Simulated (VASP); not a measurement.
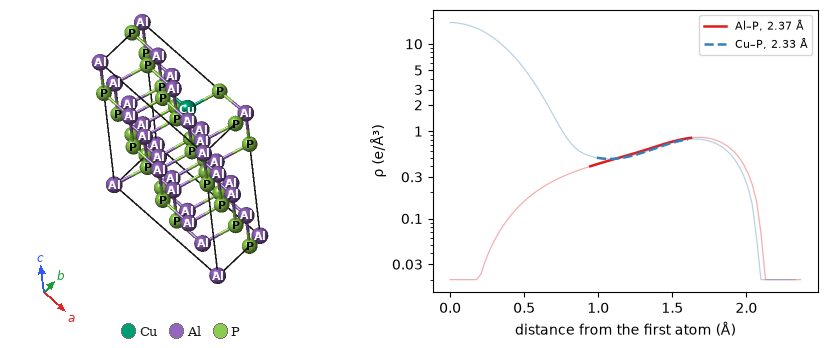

Figure. Al$_{15}$CuP$_{16}$ (cell charge −1, with a compensating background) (cell with a defect). Valence electron density along straight lines between neighbouring atoms. Thin, pale parts lie inside the atomic spheres. The structure is drawn too.

Spin-polarised.

The calculation used VASP, Kohn-Sham DFT of a periodic cell, PBE, VASP PAW PBE potentials, recommended.

Core electrons are frozen (PAW), and the valence fields are smoothed inside the atomic spheres.

Question: What can be read from the curves?

Answer: Al–P (2.37 Å): ρ at the midpoint is about 0.52 e/Å³.
Cu–P (2.33 Å): the density is about 0.5 e/Å³ at the midpoint.

Cost: the PBE single point behind this (32 atoms in its input) needed 9 min on one MPI rank of AMD EPYC 9R45 (Zen 5). The command was `mpirun -np 1 vasp_std > vasp.out`. The host was shared with other jobs, which can slow a run.
